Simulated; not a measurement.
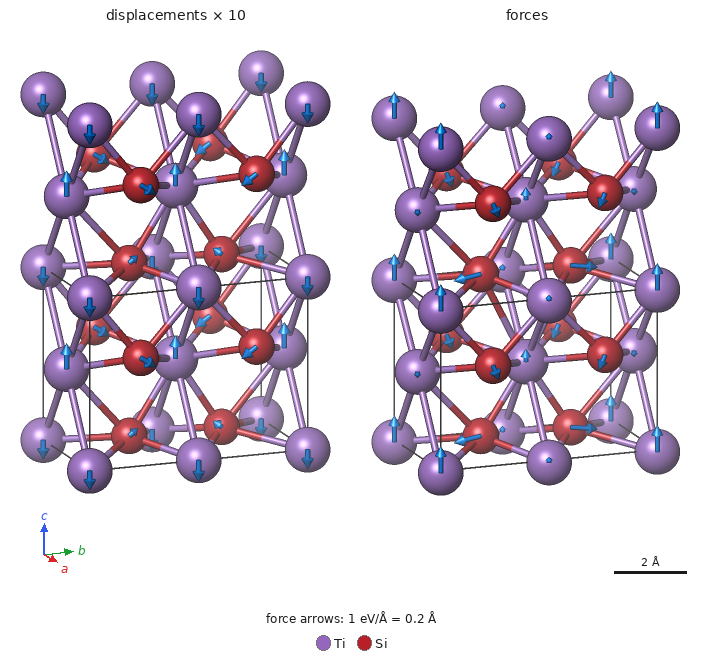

Left: crystalline TiSi (set up in Pmm2) in its unrelaxed database cell, with blue arrows for the displacements applied to it (without the part that the change of the cell carries along). Right: the displaced structure with the computed forces. Besides, the cell is strained by −0.1 % along a, −0.6 % along b, −6.3 % along c (volume −7.0 %). A ball-and-stick model of the cell of the calculation, repeated 1 × 1 × 2 with one cell outlined, seen slightly off an axis.

Theory: DFT PBE, scalar-relativistic, plane waves, PAW. Set-up: plane-wave cutoff 420 eV; k-point mesh 10 × 6 × 8; occupations gaussian; smearing width 0.1 eV; no spin polarisation.

> Where do the forces point?

Atoms are displaced by up to 0.08 Å (root mean square over those that move 0.06 Å) relative to the cell. No relaxation follows. Among the bonded contacts that change: Ti–Ti 3.075 → 2.845 to 3.054 Å, Si–Ti 3.187 → 2.966 Å, Si–Ti 2.542 → 2.394 Å, Si–Ti 2.510 → 2.419 Å. The space group stays Pmm2 (No. 25). It costs 102 meV per atom. The pressure goes from 17.6 to 29.9 GPa. The principal stresses (compression positive) are 44.3 GPa along b, 26.6 GPa along a, 18.8 GPa along c. The largest forces, 4.1 eV/Å, act on 2 Si atoms of the calculation's cell. The forces have little in common with the displacements (cosine −0.19).

Time and hardware: of two timed runs behind this (PBE single point; inputs of 8 atoms), the shorter needed 9.7 s of wall time and the longer 41 s, on 1 to 2 threads of AMD EPYC 9R45 (Zen 5), where recorded. Launch command of the longer: `dft run input.yaml --threads 1 --pin off --max-ram 2560MiB --backend cpu --events-out ev --progress --plain --runs-dir out`. Some hosts were shared, and the program was a development build.
